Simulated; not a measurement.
Here is a crystal structure:

```
Ti Al
1.0
     5.61539    0.00000    0.00000
    -1.37752    6.23478    0.00000
     0.00000    0.00000   25.08710
Ti Al
8 16
Direct
  0.69445 0.75446 0.29896
  0.37403 0.44827 0.37396
  0.22870 0.85582 0.40798
  0.90827 0.54963 0.48299
  0.76294 0.95718 0.51701
  0.44252 0.65099 0.59202
  0.29718 0.05854 0.62604
  0.97676 0.75235 0.70104
  0.18659 0.72239 0.30080
  0.53424 0.10136 0.33646
  0.03424 0.10136 0.33646
  0.88190 0.48033 0.37212
  0.72083 0.82375 0.40983
  0.06849 0.20272 0.44549
  0.56849 0.20272 0.44549
  0.41614 0.58169 0.48115
  0.25507 0.92512 0.51885
  0.60273 0.30409 0.55451
  0.10273 0.30409 0.55451
  0.95038 0.68306 0.59017
  0.78932 0.02648 0.62788
  0.13697 0.40545 0.66354
  0.63697 0.40545 0.66354
  0.48463 0.78442 0.69920
```

> What would you see if this were drawn?

The solid is TiAl$_{2}$. The cell has 24 atoms, namely 8 Ti, 16 Al.

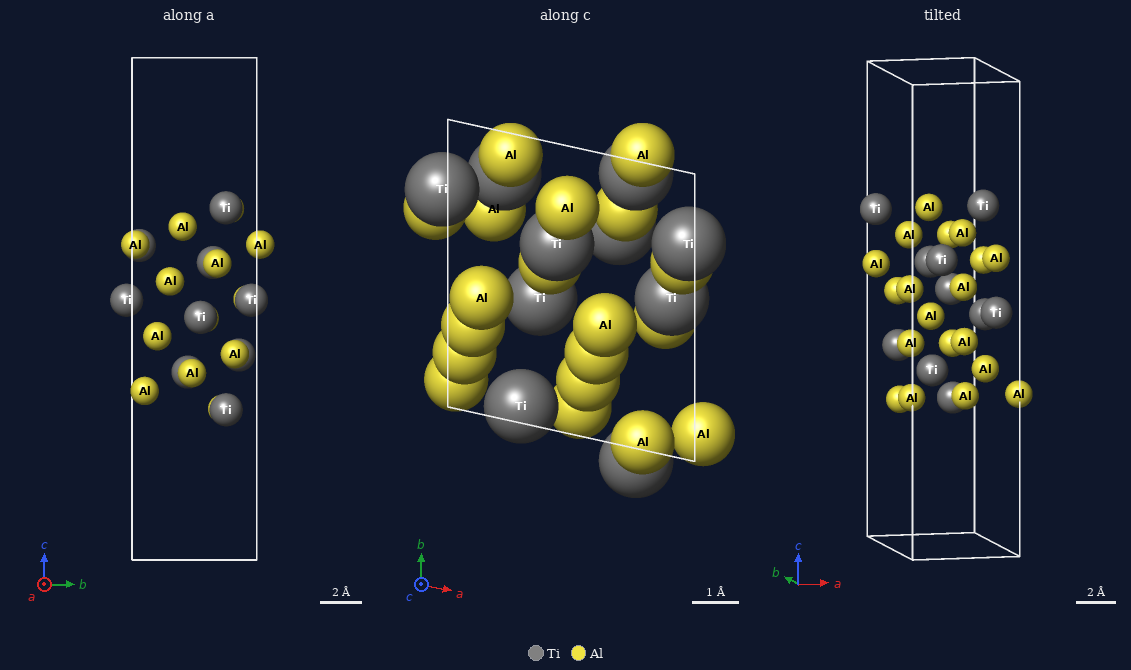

The crystal in a spheres-only representation, seen along the a axis, along the c axis and slightly off an axis. Lines trace the edges of the simulation cell.

The structure was taken from a structure based on an entry of the Crystallography Open Database, from which, or from its relaxed cell, a slab was cut. Earlier steps of the study, as a rule a relaxation of our own, may have changed the cell and positions, so they can lie some per cent off the listed ones. A calculation with the program used it as input.

At this level of theory the run's own cell isn't at rest (forces up to 1.1 eV/Å), so its distances can differ from those at equilibrium, the more so the softer the solid.

Run time: the PBE single point behind this (24 atoms in its input) took 3.4 min of wall time on 2 threads of Arm Neoverse V2, with a peak memory of 2.1 GiB. The command was `dft run input.yaml --threads 2 --pin off --max-ram 5120MiB --backend cpu --events-out ev --progress --plain --runs-dir out`. The host was shared, so the time is rough. The program was a development build.
